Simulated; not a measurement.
Run report: Ti3O, band-structure calculation

Ti3O (8 atoms in the cell), computed with DFT r2SCAN, scalar-relativistic, plane waves, PAW, no spin polarisation.

The structure derives from a Materials Project entry.

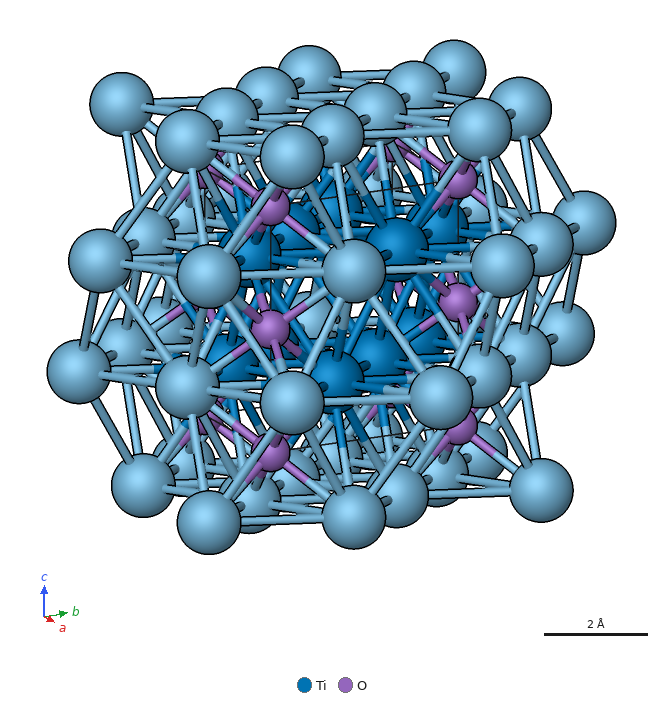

The structure as given in the input (ball-and-stick view of the cell of the calculation, seen slightly off an axis; neighbours outside the cell are drawn fainter). An atom can appear more than once, as a periodic image. Near neighbours in the periodic cell (some may lie outside the picture): Ti has 2 O at 2.08 Å and 12 Ti at 2.92 to 3.00 Å; O has 6 Ti at 2.08 Å.

**The input**
```yaml
crystal:
  lattice:
    - [5.1285676761, 0.0, 0.0]
    - [-2.5642838381, 4.4414698926, 0.0]
    - [0.0, 0.0, 4.8541069878]
  atoms:
    - { symbol: Ti, position: [0.0, 0.6717102443, 0.75] }
    - { symbol: Ti, position: [0.0, 0.3282897557, 0.25] }
    - { symbol: Ti, position: [0.6717102443, 0.0, 0.75] }
    - { symbol: Ti, position: [0.6717102443, 0.6717102443, 0.25] }
    - { symbol: Ti, position: [0.3282897557, 0.3282897557, 0.75] }
    - { symbol: Ti, position: [0.3282897557, 0.0, 0.25] }
    - { symbol: O, position: [0.0, 0.0, 0.5] }
    - { symbol: O, position: [0.0, 0.0, 0.0] }
basis:
  ecutwfc: 500
kpoints:
  mp_grid: { grid: [12, 12, 8] }
  band_path:
    path:
      - [[0.0, 0.0, 0.0], [0.5, 0.0, 0.0], [0.33333333, 0.33333333, 0.0], [0.0, 0.0, 0.0], [0.0, 0.0, 0.5], [0.5, 0.0, 0.5], [0.33333333, 0.33333333, 0.5], [0.0, 0.0, 0.5]]
      - [[0.5, 0.0, 0.5], [0.5, 0.0, 0.0]]
      - [[0.33333333, 0.33333333, 0.5], [0.33333333, 0.33333333, 0.0]]
    npoints: 14
hamiltonian:
  xc: r2scan
scf:
  occupations: { method: gaussian, width: 0.1 }
  n_extra_bands: 20
output:
  forces: true
  stress: true
  eigenvalues: true
  populations: true
  dos: { projected: true, de: 0.02, nscf_kmesh: { grid: [18, 18, 12] } }
  bader: true
  write_density: true
  write_potential: true
  elf: true
  volumetric_format: npy
```

Launched with:
```bash
dft run input.yaml --threads 2 --pin off --max-ram 5120MiB --backend cpu --events-out ev --progress --plain --runs-dir out
```

**Log**
```
scf.n_extra_bands = 20 over 42 filled bands (N_el = 84.0): the run solves 62 bands
Engine: dft, x86_64-unknown-linux-gnu
Pseudopotentials: kind: paw
Pseudopotential: Ti, paw, valence charge 12, recommended cutoff 500 eV (meta_gga), Ti.paw
Pseudopotential: O, paw, valence charge 6, recommended cutoff 500 eV (meta_gga), O.paw
Functional definition: r2SCAN
  parameter k0 = 0.174
  parameter k1 = 0.065
  parameter a1 = 4.9479
  exchange = r2scan_x(k0 = k0, k1 = k1, a1 = a1)
  correlation = r2scan_c
Crystal: 8 atoms, lattice volume = 110.569 Å³
Basis set: ecut = 500 eV, 2801 PW (Γ), exchange–correlation on 160×160×144 points (64 copies of the dense FFT grid, shifted against one another)
Bands: 62, of which v1, the nominal top of the filled ones, is band 42 counted from 1 (41 counted from 0)
Symmetry: 24 space group operations
Space group: P63/mcm (ITA 193), of the structure as read, at distance tolerance 4.8e-5 Å
k-points: 95 of 1152
Non-local potential: Ti, projectors of the file, l = 0: 3, l = 1: 2, l = 2: 3, l = 3: 1
Non-local potential: O, projectors of the file, l = 0: 2, l = 1: 2, l = 2: 1
PAW form: soft (Blöchl's): semilocal exchange-correlation on the pseudo side does not see the compensation charge
PAW frozen core: Ti, regenerated for the run's functional (the file was generated under x = pbe(κ = 0.804, μ = 0.2195149727645171), c = pbe(β = 0.06672455060314922))
PAW frozen core: O, regenerated for the run's functional (the file was generated under x = pbe(κ = 0.804, μ = 0.2195149727645171), c = pbe(β = 0.06672455060314922))
PAW one-centre angular grid: Ti, 590 points (default); XC on 160 Gauss nodes
PAW one-centre angular grid: O, 302 points (default); XC on 160 Gauss nodes
Initial density: superposition of atomic densities (neutral atoms: chi_scale 0, normalization atom), corrected by the library's trained network
Initial wavefunctions: pseudopotential atomic-orbital guess
Functional: x = r2scan, c = r2scan; τ floored in thin density (d = 2e-4 eV/Å³)
SCF iter   1: F=—  HF=-16169.400988 eV  |F-HF|=—  |Δ(HF+E_count)|=         —  Δρ=2.17e-2  dr2=5.18e-1  dr2_τ=2.94e-1  ethr=1.77e-3  ⟨swp⟩=4.7  Hψ=20925  notcnv=0
preconditioner: auto → Kerker (q_TF=auto, 2.606 Å⁻¹)  [metal: Δε(μ)=0.011 eV  Ē_g=6.172 eV  σ=0.100 eV  W_gap=0.06  n_scr=28 (ndim 8)  ℏωp=20.0 eV  f_vac=0.000  D(μ)=4.75/eV (n_scr^D=40)]
SCF iter   2: F=—  HF=-16169.604617 eV  |F-HF|=—  |Δ(HF+E_count)|=   2.04e-1  Δρ=7.57e-3  dr2=5.12e-2  dr2_τ=7.81e-3  ethr=6.17e-4  ⟨swp⟩=2.0  Hψ=9341  notcnv=0  defer=1113
SCF iter   3: F=—  HF=-16169.605604 eV  |F-HF|=—  |Δ(HF+E_count)|=   9.87e-4  Δρ=3.70e-3  dr2=8.11e-3  dr2_τ=8.10e-4  ethr=6.09e-5  ⟨swp⟩=2.0  Hψ=6315  notcnv=0  defer=1113
SCF iter   4: F=—  HF=-16169.608689 eV  |F-HF|=—  |Δ(HF+E_count)|=   3.09e-3  Δρ=7.93e-4  dr2=7.97e-4  dr2_τ=3.86e-5  ethr=9.65e-6  ⟨swp⟩=2.0  Hψ=6636  notcnv=0  defer=1113
SCF iter   5: F=—  HF=-16169.608760 eV  |F-HF|=—  |Δ(HF+E_count)|=   7.06e-5  Δρ=4.42e-4  dr2=1.67e-4  dr2_τ=2.48e-5  ethr=9.48e-7  ⟨swp⟩=2.0  Hψ=6481  notcnv=0  defer=1113
SCF iter   6: F=—  HF=-16169.608736 eV  |F-HF|=—  |Δ(HF+E_count)|=   2.43e-5  Δρ=1.37e-4  dr2=1.94e-5  dr2_τ=6.71e-7  ethr=1.98e-7  ⟨swp⟩=2.0  Hψ=5541  notcnv=0  defer=1113
SCF iter   7: F=—  HF=-16169.608733 eV  |F-HF|=—  |Δ(HF+E_count)|=   2.66e-6  Δρ=1.65e-5  dr2=2.83e-7  dr2_τ=1.27e-8  ethr=2.31e-8  ⟨swp⟩=2.0  Hψ=6850  notcnv=0  defer=1113
SCF iter   8: F=-16169.608733 eV  HF=-16169.608733 eV  |F-HF|=5.04e-8  |Δ(HF+E_count)|=   7.90e-8  Δρ=7.00e-6  dr2=7.45e-8  dr2_τ=2.64e-9  ethr=1.19e-10  ⟨swp⟩=11.9  Hψ=32503  notcnv=0
SCF 1 converged in 8 iterations: F = -16169.608733 eV  dr2 = 7.45e-8
  greatest PAW one-centre occupation: 1.002 electrons in one spin orbital (limit 2), on the Ti atom at site 4 (counted from 0), in its partial waves of l = 1
```

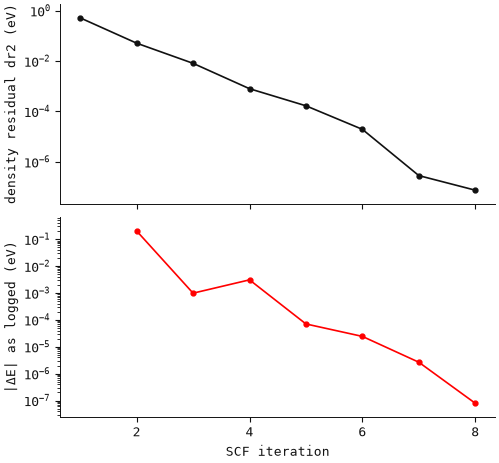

Convergence of the self-consistent field: density residual dr2 and size of the energy change against the SCF iteration. The residual falls at every step.

```
NSCF: frozen V_eff on 129 k-points
NSCF: frozen V_eff on 259 k-points
SCF converged after 8 iterations
Free energy (F): -16169.608733 eV
Harris-Foulkes:  -16169.608733 eV  (|F-HF|=5.04e-8)
Internal energy: -16169.585601 eV  (E = F + TS)
E sigma→0 (E₀):  -16169.597167 eV
Entropy (-TS):   -0.023132 eV (-2.891 meV/atom)
Fermi energy:    14.315573 eV
--- Per-component energies (eV) ---
  E_band       = -981.459845
  E_kinetic    = 1994.490880
  E_local      = -5598.792164  (includes V_loc(G=0)·N_el)
  E_nonlocal   = 136.693737
  E_hartree    = 2291.668387
  E_xc         = -707.436422
  E_vxc        = -1011.832729  (∫ρ·V_xc dr)
  E_paw        = -6659.958920  (= ΣΔE_a)
  E_vpaw       = -1153.195529  (= ΣTr[D̂ρ^β])
  E_aug_tail   = 0.002521  (compensation charges beyond the density's cutoff)
  E_vtau       = 67.836834  (kinetic-family band-sum trace: ∫τ·v_τ [+ j·A + Jᵃ·Aᵃ] dr)
  E_ewald      = -7624.668996
  E_core_change = -1.584625  (= ΣΔE_core)
  E_smearing   = -0.023132  (= −TS)
  E_closure    = -0.000000  (closes the sum)
  Σ components = -16169.608733   (vs F -16169.608733, Δ=0.00e0)
--- Forces (eV/Å), atoms counted from 1 ---
  atom   1  Ti    -0.00086124     0.00149172     0.00000000
  atom   2  Ti     0.00086124    -0.00149172     0.00000000
  atom   3  Ti     0.00172249     0.00000000     0.00000000
  atom   4  Ti     0.00086124     0.00149172     0.00000000
  atom   5  Ti    -0.00086124    -0.00149172     0.00000000
  atom   6  Ti    -0.00172249    -0.00000000     0.00000000
  atom   7  O      0.00000000     0.00000000    -0.00000000
  atom   8  O      0.00000000    -0.00000000     0.00000000
  max |Σ_I F_I| component: 4.60e-17 eV/Å
--- Stress (GPa, compression-positive) ---
       -0.022238      -0.000000       0.000000
       -0.000000      -0.022238       0.000000
        0.000000       0.000000      -0.000368
  P = ⅓ Tr σ = -0.0149 GPa (-0.149 kbar)
--- Band table (eV; the first three rows and the last of 95) ---
  k-point 0: bands = ["-45.3689", "-45.2638", "-45.2395", "-45.2395", "-45.2311", "-45.2311", "-20.9852", "-20.9384", "-20.5985", "-20.5815", "-20.5815", "-20.5601", "-20.5601", "-20.5530", "-20.5530", "-20.5243", "-20.4999", "-20.4999", "-20.3552", "-20.3155", "-20.2543", "-20.2543", "-20.1857", "-20.1857", "-8.4334", "-7.6786", "4.8295", "6.4651", "6.4651", "6.7706", "6.7706", "8.8647", "9.1215", "12.2658", "12.4407", "12.4407", "12.6038", "12.9007", "13.3875", "13.3875", "13.3954", "14.0891", "14.0891", "14.4923", "15.1057", "15.1057", "15.5511", "15.6282", "15.6282", "15.8727", "15.8727", "16.2059", "16.2059", "16.8891", "16.8891", "16.9749", "16.9749", "17.0619", "17.1450", "18.0510", "18.3456", "18.3921"]
  k-point 1: bands = ["-45.3649", "-45.2679", "-45.2392", "-45.2392", "-45.2314", "-45.2314", "-20.9636", "-20.9275", "-20.6215", "-20.6215", "-20.6175", "-20.6175", "-20.6090", "-20.5179", "-20.4904", "-20.4904", "-20.4652", "-20.4652", "-20.3617", "-20.3405", "-20.2511", "-20.2511", "-20.1878", "-20.1878", "-8.4055", "-7.7088", "4.9544", "6.4684", "6.4684", "6.7493", "6.7493", "8.7216", "9.1502", "12.1290", "12.5104", "12.5104", "12.6446", "12.9166", "13.4372", "13.4372", "13.4632", "14.0289", "14.0289", "14.4960", "15.0156", "15.0156", "15.5384", "15.6756", "15.6756", "15.9633", "15.9633", "16.1581", "16.1581", "16.9498", "16.9498", "16.9526", "16.9537", "16.9537", "17.1494", "17.7456", "18.2259", "18.4417"]
  k-point 2: bands = ["-45.3536", "-45.2793", "-45.2382", "-45.2382", "-45.2323", "-45.2323", "-20.9040", "-20.8969", "-20.6752", "-20.6752", "-20.6685", "-20.6685", "-20.6363", "-20.4998", "-20.4338", "-20.4338", "-20.4180", "-20.4180", "-20.4104", "-20.3803", "-20.2421", "-20.2421", "-20.1937", "-20.1937", "-8.3261", "-7.7937", "5.3183", "6.4811", "6.4811", "6.6936", "6.6936", "8.1713", "9.4327", "11.7417", "12.7052", "12.7052", "12.7510", "12.9543", "13.5833", "13.5833", "13.6398", "13.8592", "13.8592", "14.4629", "14.7725", "14.7725", "15.5230", "15.8587", "15.8587", "16.0945", "16.0945", "16.1289", "16.1289", "16.5248", "16.9397", "16.9397", "17.0194", "17.0194", "17.3550", "17.3850", "17.9260", "18.0833"]
  k-point 94: bands = ["-45.2709", "-45.2709", "-45.2582", "-45.2582", "-45.2582", "-45.2582", "-20.9177", "-20.9177", "-20.6859", "-20.6859", "-20.6859", "-20.6859", "-20.4820", "-20.4820", "-20.4271", "-20.4271", "-20.4271", "-20.4271", "-20.3172", "-20.3172", "-20.3172", "-20.3172", "-20.2363", "-20.2363", "-8.0607", "-8.0607", "6.4972", "6.4972", "6.4972", "6.4972", "6.7499", "6.7499", "11.8344", "11.8344", "11.8344", "11.8344", "13.0414", "13.0414", "13.2280", "13.2280", "13.2280", "13.2280", "14.7819", "14.7819", "14.9800", "14.9800", "14.9800", "14.9800", "15.8262", "15.8262", "16.5474", "16.5474", "16.5474", "16.5474", "17.0215", "17.0215", "17.0215", "17.0215", "17.0927", "17.0927", "17.2044", "17.2044"]
--- Löwdin populations: 8 sites ---
  site symbol       q [e]
     0     Ti     11.6219
     1     Ti     11.6219
     2     Ti     11.6219
     3     Ti     11.6219
     4     Ti     11.6219
     5     Ti     11.6219
     6      O      6.6876
     7      O      6.6876
  spilling = 0.010638 (of n_electrons = 84.000000)
--- Bader charges: 8 sites ---
  site symbol  charge [e]  shift [e]
     0     Ti      0.4839     0.0001
     1     Ti      0.4839     0.0001
     2     Ti      0.4839     0.0001
     3     Ti      0.4839     0.0001
     4     Ti      0.4839     0.0001
     5     Ti      0.4839     0.0001
     6      O     -1.4517     0.0002
     7      O     -1.4517     0.0002
  estimated error of the sums over rays = 6.5e-4 e
```

**File bader_charges.tsv**
```
# site	symbol	x_ang	y_ang	z_ang	partial_charge_e	electrons	volume_ang3	relative_density_drop	shared_charge_e	partial_wave_shift_e
# quadrature_error_electrons = 6.5e-4
0	Ti	-1.7225	2.9834	3.6406	0.48388	21.51612	15.38	-	0.48388	0.00005
1	Ti	-0.8418	1.4581	1.2135	0.48388	21.51612	15.38	-	0.48388	0.00005
2	Ti	3.4449	0.0000	3.6406	0.48391	21.51609	15.38	-	0.48391	0.00005
3	Ti	1.7225	2.9834	1.2135	0.48389	21.51611	15.38	-	0.48389	0.00005
4	Ti	0.8418	1.4581	3.6406	0.48389	21.51611	15.38	-	0.48389	0.00005
5	Ti	1.6837	0.0000	1.2135	0.48390	21.51610	15.38	-	0.48390	0.00005
6	O	0.0000	0.0000	2.4271	-1.45167	9.45167	9.14	-	-1.45167	0.00016
7	O	0.0000	0.0000	0.0000	-1.45167	9.45167	9.14	-	-1.45167	0.00016
```

**File populations.tsv**
```
# site	symbol	l	j	q
# orbitals = lowdin
# n_electrons = 84.000000
# spilling = 0.010638
0	Ti	0_3S	-	1.926057
0	Ti	0_4S	-	0.809938
0	Ti	1_3P	-	5.990569
0	Ti	2_3D	-	2.895304
1	Ti	0_3S	-	1.926057
1	Ti	0_4S	-	0.809938
1	Ti	1_3P	-	5.990569
1	Ti	2_3D	-	2.895304
2	Ti	0_3S	-	1.926057
2	Ti	0_4S	-	0.809938
2	Ti	1_3P	-	5.990569
2	Ti	2_3D	-	2.895304
3	Ti	0_3S	-	1.926057
3	Ti	0_4S	-	0.809938
3	Ti	1_3P	-	5.990569
3	Ti	2_3D	-	2.895304
4	Ti	0_3S	-	1.926057
4	Ti	0_4S	-	0.809938
4	Ti	1_3P	-	5.990569
4	Ti	2_3D	-	2.895304
5	Ti	0_3S	-	1.926057
5	Ti	0_4S	-	0.809938
5	Ti	1_3P	-	5.990569
5	Ti	2_3D	-	2.895304
6	O	0_2S	-	1.731154
6	O	1_2P	-	4.956465
7	O	0_2S	-	1.731154
7	O	1_2P	-	4.956465
```

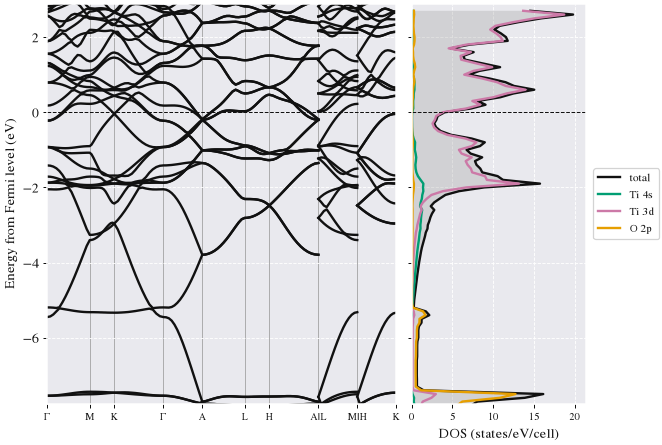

Band structure along Γ–M–K–Γ–A–L–H–A|L–M|H–K and density of states (projected on Löwdin-orthogonalised atomic shells), with energies from the Fermi level. Bands cross the Fermi level: a metal at this level of theory.

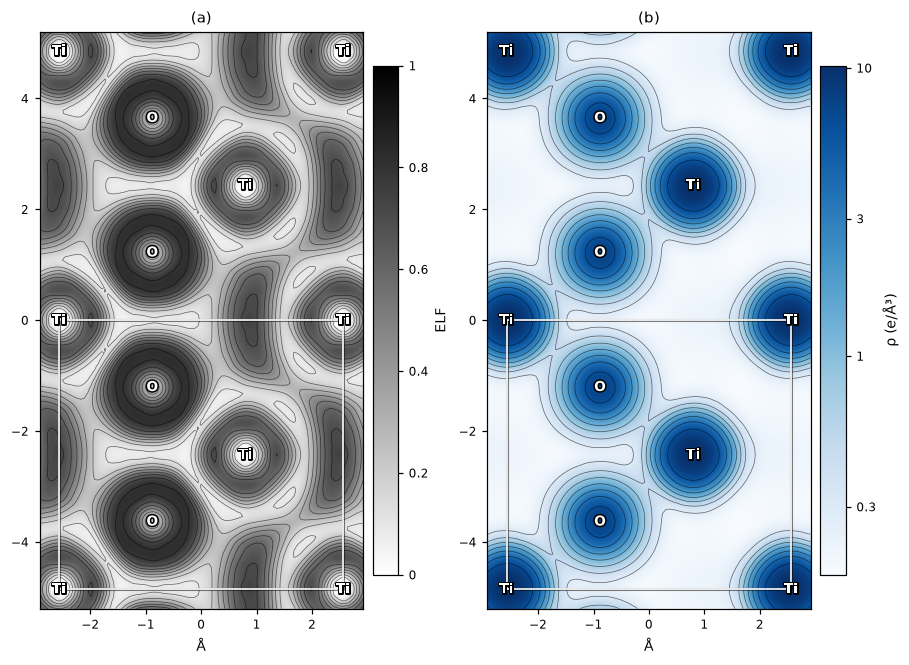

(a) ELF; (b) valence charge density (pseudo) on the (100) plane of the conventional cell. Ti–O (2.08 Å): the density is about 0.48 e/Å³ at the midpoint; the ELF is about 0.10 at the midpoint; no shared pair; the contact is polar. Ti–Ti (3.00 Å): ρ at the midpoint is about 0.17 e/Å³; the ELF is about 0.30 at the midpoint (no localised pair between them). Away from the nuclei the density in this plane falls to 0.17 e/Å³ at its lowest. The strong features right at Ti lie inside the PAW spheres (semicore, d or f shells) and say nothing about bonding. The plotted fields are those of the smooth pseudo-waves, so they aren't physical inside the PAW spheres.

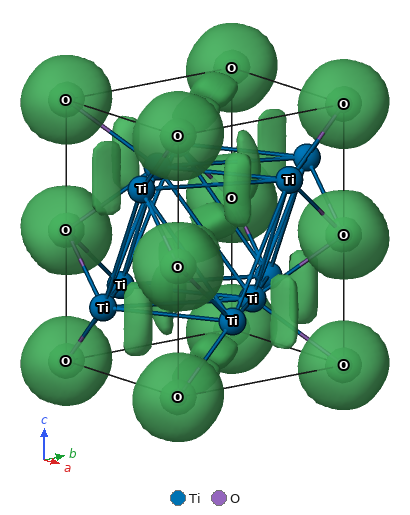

Isosurface of the ELF at 0.65 (green), seen slightly off an axis. Only the valence region is drawn (cores and ρ < 0.01 e/Å³ removed). Sticks mark near contacts. The outline is the cell set on symmetry axes. Along the contacts the grid gives the following. Ti–O (2.08 Å): the ELF is about 0.10 at the midpoint (a polar contact without a shared pair, in a metal). Ti–Ti (2.92 Å): the ELF is about 0.10 at the midpoint (no localised pair between them).

**Summary**

- outcome: converged
- space group (tolerance 0.01 Å): P6₃/mcm (193)
- electrons treated: 84
- free energy: −16169.6087 eV
- Fermi energy: 14.316 eV
- gap on the k-point mesh: none (metallic)
- pressure: −0.01 GPa
- largest force (length of the vector): 0.002 eV/Å
- hardware: 2 threads of Intel Xeon (Granite Rapids), 192 GiB of memory available, shared host
- wall time: 91 s (CPU time 3 min)
- peak memory: 1.6 GiB
